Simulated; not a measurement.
# MoS$_{2}$: one change and its effect

System: MoS$_{2}$ (P6₃/mmc, 6 atoms in the cell).
Method of run 1: DFT PBEsol, scalar-relativistic, plane waves, PAW, no spin polarisation.

The structure derives from an entry of the Crystallography Open Database. Text and figures count atoms from 1; the logs count them from 0 in places.

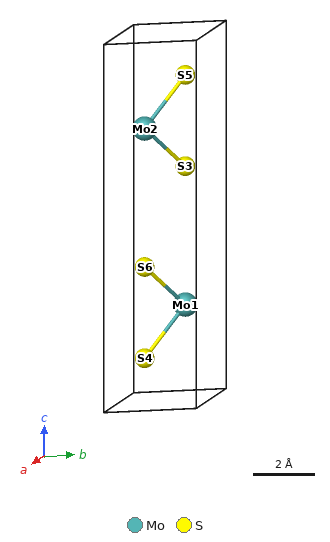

**Figure 1.** The input geometry (ball-and-stick view of the cell of the calculation, seen slightly off an axis; atoms are numbered from 1 in the order of the input).

**The input, run 1**
```yaml
crystal:
  lattice:
    - [3.1414322073, 0.0, 0.0]
    - [-1.5707161036, 2.7205600958, 0.0]
    - [0.0, 0.0, 12.5788196111]
  atoms:
    - { symbol: Mo, position: [0.3333333333, 0.6666666667, 0.25] }
    - { symbol: Mo, position: [0.6666666667, 0.3333333333, 0.75] }
    - { symbol: S, position: [0.3333333333, 0.6666666667, 0.6260538431] }
    - { symbol: S, position: [0.6666666667, 0.3333333333, 0.1260538431] }
    - { symbol: S, position: [0.3333333333, 0.6666666667, 0.8739461569] }
    - { symbol: S, position: [0.6666666667, 0.3333333333, 0.3739461569] }
basis:
  ecutwfc: 420
kpoints:
  mp_grid: { grid: [12, 12, 2] }
hamiltonian:
  xc: pbesol
scf:
  occupations: { method: gaussian, width: 0.05 }
output:
  forces: true
  stress: true
  eigenvalues: true
```

Command:
```bash
dft run input.yaml --threads 1 --pin off --max-ram 2560MiB --backend cpu --events-out ev --progress --plain --runs-dir out
```

Hardware: 1 thread of Intel Xeon (Sapphire Rapids), 64 GiB of memory available, shared host.

**Output, shortened to warnings, some set-up lines, iterations and results (run 1)**
```
Basis set: ecut = 420 eV, 2059 PW (Γ), exchange–correlation on 48×48×180 points (8 copies of the dense FFT grid, shifted against one another)
Symmetry: 24 space group operations
k-points: 38 of 288
Initial density: superposition of atomic densities (neutral atoms: chi_scale 0, normalization atom), corrected by the library's trained network
[...]
SCF iter   1: F=—  HF=-13340.337750 eV  |F-HF|=—  |Δ(HF+E_count)|=         —  Δρ=6.81e-3  dr2=4.00e-2  ethr=1.77e-3  ⟨swp⟩=6.6  Hψ=5310  notcnv=0
SCF iter   2: F=—  HF=-13340.338848 eV  |F-HF|=—  |Δ(HF+E_count)|=   1.10e-3  Δρ=3.64e-3  dr2=6.68e-3  ethr=7.69e-5  ⟨swp⟩=2.5  Hψ=2240  notcnv=0  defer=11
SCF iter   3: F=—  HF=-13340.340271 eV  |F-HF|=—  |Δ(HF+E_count)|=   1.42e-3  Δρ=1.78e-3  dr2=1.75e-3  ethr=1.28e-5  ⟨swp⟩=2.2  Hψ=1592  notcnv=0  defer=11
SCF iter   4: F=—  HF=-13340.340823 eV  |F-HF|=—  |Δ(HF+E_count)|=   5.52e-4  Δρ=1.74e-4  dr2=6.24e-5  ethr=3.37e-6  ⟨swp⟩=2.0  Hψ=1761  notcnv=0  defer=11
SCF iter   5: F=—  HF=-13340.340818 eV  |F-HF|=—  |Δ(HF+E_count)|=   4.94e-6  Δρ=4.13e-5  dr2=3.16e-6  ethr=1.20e-7  ⟨swp⟩=2.0  Hψ=1690  notcnv=0  defer=11
SCF iter   6: F=—  HF=-13340.340820 eV  |F-HF|=—  |Δ(HF+E_count)|=   2.01e-6  Δρ=1.12e-5  dr2=3.99e-7  ethr=6.07e-9  ⟨swp⟩=2.0  Hψ=1686  notcnv=0  defer=11
SCF iter   7: F=-13340.340820 eV  HF=-13340.340820 eV  |F-HF|=1.21e-8  |Δ(HF+E_count)|=   2.68e-7  Δρ=3.35e-6  dr2=1.74e-8  ethr=1.92e-10  ⟨swp⟩=8.6  Hψ=5104  notcnv=0
SCF 1 converged in 7 iterations: F = -13340.340820 eV  dr2 = 1.74e-8
SCF converged after 7 iterations
Free energy (F): -13340.340820 eV
Harris-Foulkes:  -13340.340820 eV  (|F-HF|=1.21e-8)
Internal energy: -13340.340820 eV  (E = F + TS)
E sigma→0 (E₀):  -13340.340820 eV
Fermi energy:    11.141427 eV
--- Per-component energies (eV) ---
  E_band       = -320.712066
  E_kinetic    = 1313.332894
  E_local      = -4124.668647  (includes V_loc(G=0)·N_el)
  E_nonlocal   = 402.864638
  E_hartree    = 1603.396692
  E_xc         = -751.658006
  E_vxc        = -809.554719  (∫ρ·V_xc dr)
  E_paw        = -8623.832735  (= ΣΔE_a)
  E_vpaw       = -309.483264  (= ΣTr[D̂ρ^β])
  E_aug_tail   = 0.000061  (compensation charges beyond the density's cutoff)
  E_ewald      = -3160.442113
  E_core_change = 0.666396  (= ΣΔE_core)
  E_smearing   = -0.000000  (= −TS)
  E_closure    = -0.000000  (closes the sum)
  Σ components = -13340.340820   (vs F -13340.340820, Δ=0.00e0)
--- Forces (eV/Å), atoms counted from 1 ---
  atom   1  Mo     0.00000000    -0.00000000     0.00000000
  atom   2  Mo    -0.00000000     0.00000000     0.00000000
  atom   3  S     -0.00000000     0.00000000     0.00104255
  atom   4  S      0.00000000    -0.00000000     0.00104255
  atom   5  S     -0.00000000     0.00000000    -0.00104255
  atom   6  S      0.00000000    -0.00000000    -0.00104255
  max |Σ_I F_I| component: 5.78e-18 eV/Å
--- Stress (GPa, compression-positive) ---
       -0.004747       0.000000       0.000000
       -0.000000      -0.004747       0.000000
        0.000000       0.000000      -0.001145
  P = ⅓ Tr σ = -0.0035 GPa (-0.035 kbar)
```

The input of run 2 differs as follows (lines with − go, lines with + come):
```diff
-  mp_grid: { grid: [12, 12, 2] }
+  mp_grid: { grid: [12, 12, 4] }
```

What does this change do to the results?

The free energy of run 2 is 0.02 meV per atom lower, which measures how much it depends on this numerical setting. The number of SCF iterations is the same. The irreducible k-points go from 38 to 57. On the same kind of shared host run 2 took about 1.5 times as long.

**Output, shortened to warnings, some set-up lines, iterations and results (run 2)**
```
Basis set: ecut = 420 eV, 2059 PW (Γ), exchange–correlation on 48×48×180 points (8 copies of the dense FFT grid, shifted against one another)
Symmetry: 24 space group operations
k-points: 57 of 576
Initial density: superposition of atomic densities (neutral atoms: chi_scale 0, normalization atom), corrected by the library's trained network
[...]
SCF iter   1: F=—  HF=-13340.337650 eV  |F-HF|=—  |Δ(HF+E_count)|=         —  Δρ=6.80e-3  dr2=3.99e-2  ethr=1.77e-3  ⟨swp⟩=6.7  Hψ=7973  notcnv=0
SCF iter   2: F=—  HF=-13340.338953 eV  |F-HF|=—  |Δ(HF+E_count)|=   1.30e-3  Δρ=3.64e-3  dr2=6.67e-3  ethr=7.67e-5  ⟨swp⟩=2.6  Hψ=3370  notcnv=0  defer=13
SCF iter   3: F=—  HF=-13340.340383 eV  |F-HF|=—  |Δ(HF+E_count)|=   1.43e-3  Δρ=1.78e-3  dr2=1.75e-3  ethr=1.28e-5  ⟨swp⟩=2.2  Hψ=2416  notcnv=0  defer=13
SCF iter   4: F=—  HF=-13340.340931 eV  |F-HF|=—  |Δ(HF+E_count)|=   5.49e-4  Δρ=1.74e-4  dr2=6.28e-5  ethr=3.37e-6  ⟨swp⟩=2.0  Hψ=2643  notcnv=0  defer=13
SCF iter   5: F=—  HF=-13340.340925 eV  |F-HF|=—  |Δ(HF+E_count)|=   6.39e-6  Δρ=4.21e-5  dr2=3.18e-6  ethr=1.21e-7  ⟨swp⟩=2.0  Hψ=2569  notcnv=0  defer=13
SCF iter   6: F=—  HF=-13340.340927 eV  |F-HF|=—  |Δ(HF+E_count)|=   1.97e-6  Δρ=1.17e-5  dr2=4.27e-7  ethr=6.12e-9  ⟨swp⟩=2.0  Hψ=2542  notcnv=0  defer=13
SCF iter   7: F=-13340.340927 eV  HF=-13340.340927 eV  |F-HF|=1.20e-8  |Δ(HF+E_count)|=   2.94e-7  Δρ=3.44e-6  dr2=1.89e-8  ethr=1.92e-10  ⟨swp⟩=8.7  Hψ=7748  notcnv=0
SCF 1 converged in 7 iterations: F = -13340.340927 eV  dr2 = 1.89e-8
SCF converged after 7 iterations
Free energy (F): -13340.340927 eV
Harris-Foulkes:  -13340.340927 eV  (|F-HF|=1.20e-8)
Internal energy: -13340.340927 eV  (E = F + TS)
E sigma→0 (E₀):  -13340.340927 eV
Fermi energy:    11.141410 eV
--- Per-component energies (eV) ---
  E_band       = -320.712912
  E_kinetic    = 1313.331657
  E_local      = -4124.666943  (includes V_loc(G=0)·N_el)
  E_nonlocal   = 402.864774
  E_hartree    = 1603.395637
  E_xc         = -751.657666
  E_vxc        = -809.554294  (∫ρ·V_xc dr)
  E_paw        = -8623.832731  (= ΣΔE_a)
  E_vpaw       = -309.483290  (= ΣTr[D̂ρ^β])
  E_aug_tail   = 0.000061  (compensation charges beyond the density's cutoff)
  E_ewald      = -3160.442113
  E_core_change = 0.666396  (= ΣΔE_core)
  E_smearing   = -0.000000  (= −TS)
  E_closure    = 0.000000  (closes the sum)
  Σ components = -13340.340927   (vs F -13340.340927, Δ=0.00e0)
--- Forces (eV/Å), atoms counted from 1 ---
  atom   1  Mo     0.00000000    -0.00000000     0.00000000
  atom   2  Mo    -0.00000000     0.00000000     0.00000000
  atom   3  S     -0.00000000     0.00000000     0.00096332
  atom   4  S      0.00000000    -0.00000000     0.00096332
  atom   5  S     -0.00000000     0.00000000    -0.00096332
  atom   6  S      0.00000000    -0.00000000    -0.00096332
  max |Σ_I F_I| component: 1.39e-17 eV/Å
--- Stress (GPa, compression-positive) ---
       -0.004662       0.000000       0.000000
        0.000000      -0.004662       0.000000
        0.000000       0.000000      -0.004244
  P = ⅓ Tr σ = -0.0045 GPa (-0.045 kbar)
```

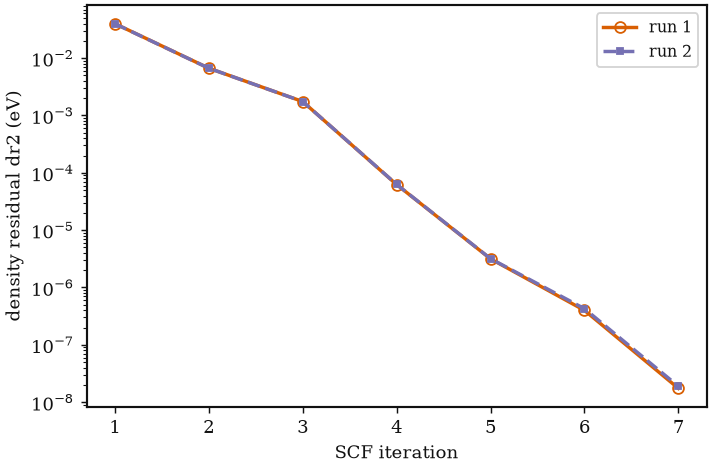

**Figure 2.** Convergence of the two runs: density residual dr2 against the SCF iteration. Run 1 takes 7 iterations in all, and run 2 takes 7.

**The two runs side by side**

```csv
quantity,run 1,run 2
outcome,converged,converged
free energy per atom (eV),−2223.3901,−2223.3902
gap on the mesh (eV),0.98,0.98
pressure (GPa),0.00,0.00
largest force (eV/Å),0.001,0.001
SCF iterations,7,7
irreducible k-points,38,57
plane waves at Γ,2059,2059
wall time (shared host),4.8 s,7 s
```
